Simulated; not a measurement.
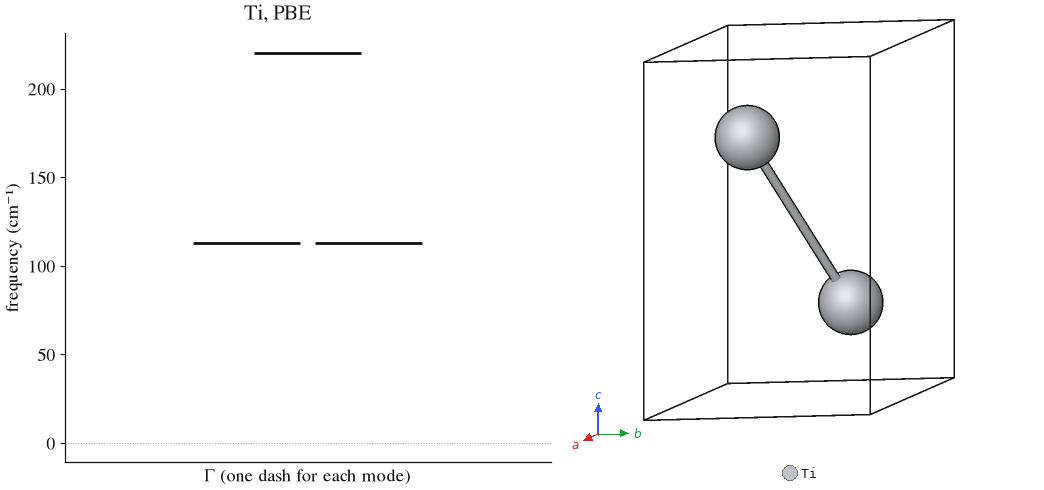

The figure shows the zone-centre optical phonon frequencies (the three acoustic modes are left out) for Ti, space group P6_3/mmc (No. 194). The conventional cell is drawn beside the plot.

Starting cell:
```xyz
2
Lattice="2.8983 0.0000 0.0000 -1.4492 2.5100 0.0000 0.0000 0.0000 4.6015" Properties=species:S:1:pos:R:3 pbc="T T T"
Ti    0.0000    1.6733    1.1504
Ti    1.4492    0.8367    3.4511
```

Computed with an electronic-structure code: harmonic phonon frequencies at the zone centre with atoms at rest in the given cell, without the long-range term of polar modes, the three translations left out, imaginary frequencies are negative; plane waves with PAW datasets, Γ-centred k mesh. Level: PBE, no spin polarisation.

- wave cutoff: 420 eV
- k mesh: 18×18×10
- occupations: Fermi–Dirac
- smearing width: 0.15 eV
- pressure: 5 GPa
- phonon method: linear response

This calculation gives: highest mode 220.2 cm⁻¹ and lowest optical mode 112.9 cm⁻¹.

Now the cell is compressed by 4.3 % in volume, to 16.02 Å³/atom, with shape and atoms relaxed (pressure 11 GPa against 5). Predict the effect.

The highest mode rises from 220.2 to 245.2 cm⁻¹ (+11 %) and the lowest optical mode falls from 112.9 to 109.4 cm⁻¹ (−3.1 %). The shift of the highest mode amounts to a Grüneisen parameter of 2.46.

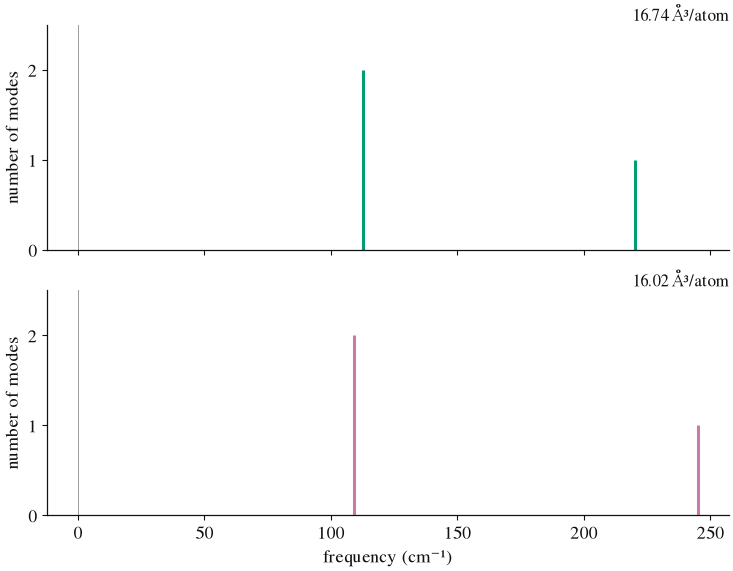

The two results together.

For both, limits of the calculation: metal sensitive to the k mesh.

Time and hardware: of two timed runs behind this (PBE phonon), the shorter took 51 s of wall time and the longer 65 s, on one thread of Intel Xeon Platinum 8375C (Ice Lake). Launch command: `dft run input.yaml --threads 1 --pin off --max-ram 3072MiB --backend cpu --events-out ev --progress --plain --runs-dir out`. The hosts were shared, and the program was a development build.
